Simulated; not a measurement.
```xyz
2
Lattice="2.0212 -2.0211 0.0000 2.0212 2.0211 0.0000 0.0000 0.0000 2.8689" Properties=species:S:1:pos:R:3 pbc="T T T"
Al    1.9943   -1.9943    2.7739
Ni    2.0335   -0.0123    1.4781
```

Space group Pm (the run itself found P1); a point of a scan over the structure, not its minimum; a cell that goes back to a database of computed crystals (as listed there, or changed since), not necessarily the ambient phase; not relaxed (largest force 0.9 eV/Å); computed without spin polarisation; PAW files of the earlier set (soft_1).

Computed with an electronic-structure code, DFT PBEsol, scalar-relativistic, plane waves, PAW.

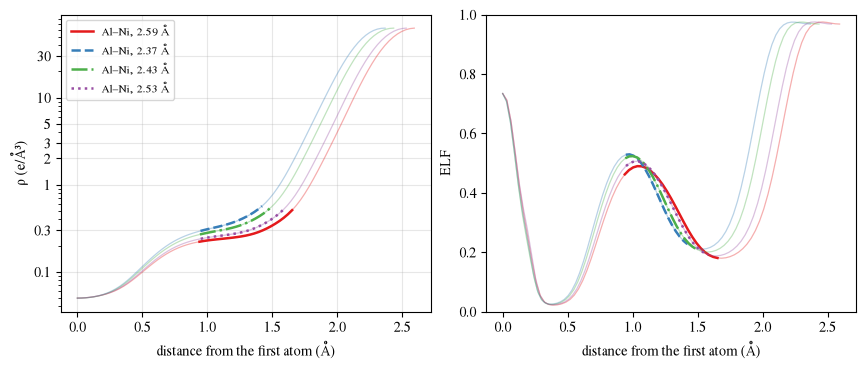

AlNi. Valence pseudo-density and ELF along straight lines between neighbouring atoms. Thin, pale parts lie inside the atomic spheres.

The density is the valence pseudo-density of a PAW calculation; it isn't the true density close to the nuclei.

What can be read from the curves?

Answer. Al–Ni (2.59 Å): ρ is about 0.26 e/Å³ halfway; the ELF is about 0.40 at the midpoint.
Al–Ni (2.37 Å): the density is about 0.36 e/Å³ at the midpoint; the ELF is about 0.40 at the midpoint.
Al–Ni (2.43 Å): ρ is about 0.33 e/Å³ halfway; the ELF is about 0.40 at the midpoint.
Al–Ni (2.53 Å): the density is about 0.28 e/Å³ at the midpoint; the ELF is about 0.40 at the midpoint.

The PBEsol single point behind this (2 atoms in its input) took 16 s (wall time) on 4 threads of Intel Xeon 6975P-C (Granite Rapids), with a peak memory of 1.3 GiB. Launch command: `dft run input.yaml --threads 4 --pin off --max-ram 8192MiB --backend cpu --events-out ev --progress --plain --runs-dir out`. The host was shared with other jobs. The program was a development build.
